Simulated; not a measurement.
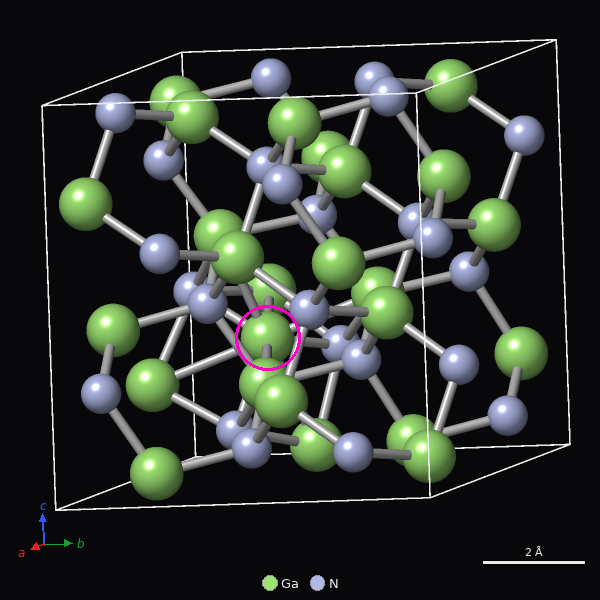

Ball-and-stick representation of a periodic structure, projected slightly off an axis. The edges of the supercell are marked. The host is GaN, in a cell of 48 sites, and the cell carries a charge of +2. A ring marks the defect's site.

Q: How does this supercell depart from the perfect host?

A: An interstitial gallium atom. It is bonded to six Ga and three N (about 2.4 to 2.5 Å to Ga, 2.0 Å to N).

All computed values are from the program, DFT PBE, scalar-relativistic, plane waves, PAW. Settings: cutoff 420 eV, k-points on a 2×2×2 grid, Gaussian smearing of 0.01 eV, collinear spins.

Q: Is the defect spin-polarised?

A: Yes, 1.0 μB in the cell.

The atoms were relaxed in the host's cell with DFT PBE, scalar-relativistic, plane waves, PAW.

Time and hardware: the PBE relaxation behind this (49 atoms in its input) took 2.7 min (wall time) on 4 threads (processor not recorded). The program was a development build.
